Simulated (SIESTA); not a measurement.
System: In₂Se₃ (space group P-1).

Computed with SIESTA 5.4.2: DFT in numerical atomic orbitals with pseudopotentials, no spin polarisation; energies at scaled volumes of the given cell, shape and fractions fixed, counted from the fit's minimum, third-order Birch-Murnaghan fit. All runs: no spin polarisation.

| setting | value |
| --- | --- |
| k mesh | 6×6×2 |
| occupations | Fermi–Dirac |
| smearing width | 0.05 eV |
| potentials | PseudoDojo 0.4 standard, converted to PSML, two zetas on semicore shells |

Describe the result: the energy against volume, with one curve for each functional. The cases: PBEsol; LDA.

The fitted equilibrium volumes, smallest first, are LDA 26.197, PBEsol 26.995 Å³/atom. The fitted bulk moduli, smallest first, are PBEsol 59.7, LDA 64.0 GPa.

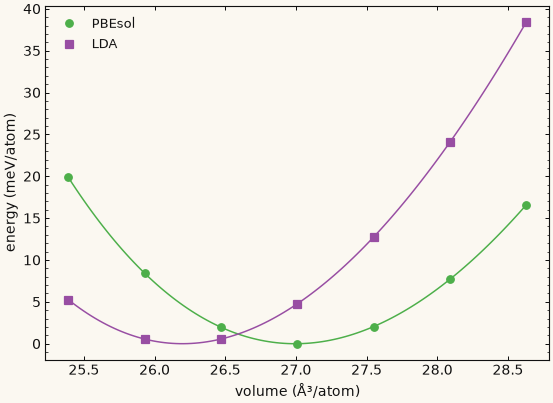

Caveats: mulliken charges of long orbitals; the atomic fractions, and in a volume scan the shape, are frozen while scaling, which makes layered, chain and framework solids too stiff.

Wall time of the runs with 5 atoms in the input: LDA single point (7 runs), 60 to 70 s each; PBEsol single point (7 runs), 76 to 90 s each; LDA equation of state, 7.5 min; PBEsol equation of state, 9.7 min. They ran on one thread of Arm Neoverse V1 or Arm Neoverse V2. This isn't a like-for-like benchmark. The hosts were shared with other jobs.
